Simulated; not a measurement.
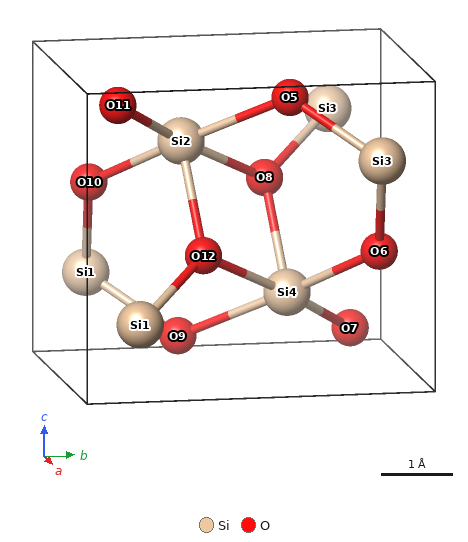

**Figure 1.** The structure as given in the input (ball-and-stick view of the cell of the calculation, seen slightly off an axis; atoms are numbered from 1 in the order of the input). An atom can appear more than once, as a periodic image. Near neighbours in the periodic cell (some may lie outside the picture): Si has 6 O at 1.74 to 1.85 Å; O has 3 Si at 1.74 to 1.85 Å.

## SiO2: one change and its effect

System: SiO2 (Pbcn, 12 atoms in the cell).
Method of run A: DFT, PBE, PAW, plane waves, scalar-relativistic, no spin polarisation.

The structure derives from an entry of the Crystallography Open Database. Text and figures count atoms from 1; the logs count them from 0 in places.

The input, run A:
```yaml
crystal:
  lattice:
    - [4.097, 0.0, 0.0]
    - [0.0, 5.0462, 0.0]
    - [0.0, 0.0, 4.4946]
  atoms:
    - { symbol: Si, position: [0.0, 0.1522, 0.25] }
    - { symbol: Si, position: [0.5, 0.3478, 0.75] }
    - { symbol: Si, position: [0.0, 0.8478, 0.75] }
    - { symbol: Si, position: [0.5, 0.6522, 0.25] }
    - { symbol: O, position: [0.7336, 0.6245, 0.9186] }
    - { symbol: O, position: [0.7664, 0.8755, 0.4186] }
    - { symbol: O, position: [0.2336, 0.8755, 0.0814] }
    - { symbol: O, position: [0.2664, 0.6245, 0.5814] }
    - { symbol: O, position: [0.2664, 0.3755, 0.0814] }
    - { symbol: O, position: [0.2336, 0.1245, 0.5814] }
    - { symbol: O, position: [0.7664, 0.1245, 0.9186] }
    - { symbol: O, position: [0.7336, 0.3755, 0.4186] }
hamiltonian:
  xc: pbe
  pseudopotentials: { kind: paw }
basis:
  ecutwfc: 420
kpoints:
  mp_grid: { grid: [5, 4, 4] }
scf:
  occupations: { method: fermi_dirac, width: 0.001 }
  lower_state_search: "off"
  algorithm: density_mixing
  max_iter: 100
  mixing: {}
output:
  forces: true
  stress: true
```

Command:
```bash
dft run input.yaml --threads 2 --pin off --max-ram 5120MiB --backend cpu --events-out ev --progress --plain --runs-dir out
```

Hardware: 2 threads of Arm Neoverse V2, 24 GiB of memory available, shared host.

Output, shortened to warnings, some set-up lines, iterations and results (run A):
```
Basis set: ecut = 420 eV, 1827 PW (Γ), exchange–correlation on 60×72×64 points (8 copies of the dense FFT grid, shifted against one another)
Symmetry: 8 space group operations
k-points: 27 of 80
Initial density: superposition of atomic densities (neutral atoms: chi_scale 0, normalization atom), corrected by the library's trained network
[...]
SCF iter   1: F=—  HF=-7093.168196 eV  |F-HF|=—  |Δ(HF+E_count)|=         —  Δρ=2.67e-3  dr2=2.02e-3  ethr=1.77e-3  ⟨swp⟩=9.0  Hψ=6632  notcnv=0  defer=25
SCF iter   2: F=—  HF=-7093.167027 eV  |F-HF|=—  |Δ(HF+E_count)|=   1.17e-3  Δρ=1.47e-3  dr2=6.98e-4  ethr=3.16e-6  ⟨swp⟩=3.3  Hψ=2373  notcnv=0  defer=179
SCF iter   3: F=—  HF=-7093.167587 eV  |F-HF|=—  |Δ(HF+E_count)|=   5.59e-4  Δρ=1.55e-4  dr2=1.18e-5  ethr=1.09e-6  ⟨swp⟩=2.8  Hψ=1957  notcnv=0  defer=71
SCF iter   4: F=—  HF=-7093.167808 eV  |F-HF|=—  |Δ(HF+E_count)|=   2.21e-4  Δρ=5.44e-5  dr2=1.22e-6  ethr=1.85e-8  ⟨swp⟩=2.0  Hψ=1943  notcnv=0  defer=71
SCF iter   5: F=—  HF=-7093.167809 eV  |F-HF|=—  |Δ(HF+E_count)|=   1.20e-6  Δρ=1.99e-5  dr2=2.52e-7  ethr=1.91e-9  ⟨swp⟩=2.0  Hψ=1852  notcnv=0  defer=71
SCF iter   6: F=-7093.167809 eV  HF=-7093.167809 eV  |F-HF|=7.29e-9  |Δ(HF+E_count)|=   1.93e-8  Δρ=2.95e-6  dr2=8.78e-9  ethr=1.56e-10  ⟨swp⟩=4.1  Hψ=3732  notcnv=0
SCF 1 converged in 6 iterations: F = -7093.167809 eV  dr2 = 8.78e-9
SCF converged after 6 iterations
Free energy (F): -7093.167809 eV
Harris-Foulkes:  -7093.167809 eV  (|F-HF|=7.29e-9)
Internal energy: -7093.167809 eV  (E = F + TS)
E sigma→0 (E₀):  -7093.167809 eV
Fermi energy:    12.997530 eV
--- Per-component energies (eV) ---
  E_band       = 144.424254
  E_kinetic    = 1627.161878
  E_local      = -2387.374226  (includes V_loc(G=0)·N_el)
  E_nonlocal   = 472.251470
  E_hartree    = 848.021011
  E_xc         = -823.438016
  E_vxc        = -958.728939  (∫ρ·V_xc dr)
  E_paw        = -3323.302364  (= ΣΔE_a)
  E_vpaw       = -304.946582  (= ΣTr[D̂ρ^β])
  E_aug_tail   = 0.020578  (compensation charges beyond the density's cutoff)
  E_ewald      = -3506.508140
  E_smearing   = -0.000000  (= −TS)
  E_closure    = 0.000000  (closes the sum)
  Σ components = -7093.167809   (vs F -7093.167809, Δ=0.00e0)
--- Forces (eV/Å), atoms counted from 1 ---
  atom   1  Si     0.00000000    -0.35234783     0.00000000
  atom   2  Si     0.00000000     0.35234783     0.00000000
  atom   3  Si     0.00000000     0.35234783     0.00000000
  atom   4  Si     0.00000000    -0.35234783     0.00000000
  atom   5  O     -0.55460506    -0.80921081     0.17519913
  atom   6  O      0.55460506     0.80921081     0.17519913
  atom   7  O     -0.55460506     0.80921081    -0.17519913
  atom   8  O      0.55460506    -0.80921081    -0.17519913
  atom   9  O      0.55460506     0.80921081    -0.17519913
  atom  10  O     -0.55460506    -0.80921081    -0.17519913
  atom  11  O      0.55460506    -0.80921081     0.17519913
  atom  12  O     -0.55460506     0.80921081     0.17519913
  max |Σ_I F_I| component: 2.22e-16 eV/Å
--- Stress (GPa, compression-positive) ---
        3.441471       0.000000       0.000000
        0.000000       6.955291       0.000000
        0.000000       0.000000       6.453682
  P = ⅓ Tr σ = 5.6168 GPa (56.168 kbar)
```

The input of run B differs as follows (lines with − go, lines with + come):
```diff
-  occupations: { method: fermi_dirac, width: 0.001 }
+  occupations: { method: fermi_dirac, width: 0.0005 }
```

Predict how the results change.

The energy doesn't change within 0.01 meV per atom. The number of SCF iterations is the same.

Output, shortened to warnings, some set-up lines, iterations and results (run B):
```
Basis set: ecut = 420 eV, 1827 PW (Γ), exchange–correlation on 60×72×64 points (8 copies of the dense FFT grid, shifted against one another)
Symmetry: 8 space group operations
k-points: 27 of 80
Initial density: superposition of atomic densities (neutral atoms: chi_scale 0, normalization atom), corrected by the library's trained network
[...]
SCF iter   1: F=—  HF=-7093.168196 eV  |F-HF|=—  |Δ(HF+E_count)|=         —  Δρ=2.67e-3  dr2=2.02e-3  ethr=1.77e-3  ⟨swp⟩=9.0  Hψ=6632  notcnv=0  defer=25
SCF iter   2: F=—  HF=-7093.167027 eV  |F-HF|=—  |Δ(HF+E_count)|=   1.17e-3  Δρ=1.47e-3  dr2=6.98e-4  ethr=3.16e-6  ⟨swp⟩=3.3  Hψ=2373  notcnv=0  defer=179
SCF iter   3: F=—  HF=-7093.167587 eV  |F-HF|=—  |Δ(HF+E_count)|=   5.59e-4  Δρ=1.55e-4  dr2=1.18e-5  ethr=1.09e-6  ⟨swp⟩=2.8  Hψ=1957  notcnv=0  defer=71
SCF iter   4: F=—  HF=-7093.167808 eV  |F-HF|=—  |Δ(HF+E_count)|=   2.21e-4  Δρ=5.44e-5  dr2=1.22e-6  ethr=1.85e-8  ⟨swp⟩=2.9  Hψ=2011  notcnv=0  defer=71
SCF iter   5: F=—  HF=-7093.167809 eV  |F-HF|=—  |Δ(HF+E_count)|=   1.20e-6  Δρ=1.99e-5  dr2=2.52e-7  ethr=1.91e-9  ⟨swp⟩=2.0  Hψ=1994  notcnv=0  defer=71
SCF iter   6: F=-7093.167809 eV  HF=-7093.167809 eV  |F-HF|=7.29e-9  |Δ(HF+E_count)|=   1.93e-8  Δρ=2.95e-6  dr2=8.78e-9  ethr=1.56e-10  ⟨swp⟩=4.1  Hψ=3731  notcnv=0
SCF 1 converged in 6 iterations: F = -7093.167809 eV  dr2 = 8.78e-9
SCF converged after 6 iterations
Free energy (F): -7093.167809 eV
Harris-Foulkes:  -7093.167809 eV  (|F-HF|=7.29e-9)
Internal energy: -7093.167809 eV  (E = F + TS)
E sigma→0 (E₀):  -7093.167809 eV
Fermi energy:    12.997530 eV
--- Per-component energies (eV) ---
  E_band       = 144.424254
  E_kinetic    = 1627.161878
  E_local      = -2387.374226  (includes V_loc(G=0)·N_el)
  E_nonlocal   = 472.251470
  E_hartree    = 848.021011
  E_xc         = -823.438016
  E_vxc        = -958.728939  (∫ρ·V_xc dr)
  E_paw        = -3323.302364  (= ΣΔE_a)
  E_vpaw       = -304.946582  (= ΣTr[D̂ρ^β])
  E_aug_tail   = 0.020578  (compensation charges beyond the density's cutoff)
  E_ewald      = -3506.508140
  E_smearing   = -0.000000  (= −TS)
  E_closure    = 0.000000  (closes the sum)
  Σ components = -7093.167809   (vs F -7093.167809, Δ=0.00e0)
--- Forces (eV/Å), atoms counted from 1 ---
  atom   1  Si    -0.00000000    -0.35234783     0.00000000
  atom   2  Si    -0.00000000     0.35234783    -0.00000000
  atom   3  Si    -0.00000000     0.35234783     0.00000000
  atom   4  Si    -0.00000000    -0.35234783    -0.00000000
  atom   5  O     -0.55460505    -0.80921082     0.17519913
  atom   6  O      0.55460505     0.80921082     0.17519913
  atom   7  O     -0.55460505     0.80921082    -0.17519913
  atom   8  O      0.55460505    -0.80921082    -0.17519913
  atom   9  O      0.55460505     0.80921082    -0.17519913
  atom  10  O     -0.55460505    -0.80921082    -0.17519913
  atom  11  O      0.55460505    -0.80921082     0.17519913
  atom  12  O     -0.55460505     0.80921082     0.17519913
  max |Σ_I F_I| component: 2.22e-16 eV/Å
--- Stress (GPa, compression-positive) ---
        3.441470       0.000000       0.000000
        0.000000       6.955291       0.000000
        0.000000       0.000000       6.453682
  P = ⅓ Tr σ = 5.6168 GPa (56.168 kbar)
```

The two runs side by side:

| quantity | run A | run B |
| --- | --- | --- |
| outcome | converged | converged |
| free energy per atom (eV) | −591.0973 | −591.0973 |
| pressure (GPa) | 5.62 | 5.62 |
| largest force (eV/Å) | 0.997 | 0.997 |
| SCF iterations | 6 | 6 |
| irreducible k-points | 27 | 27 |
| plane waves at Γ | 1827 | 1827 |
| wall time (shared host) | 3.3 s | 3.8 s |
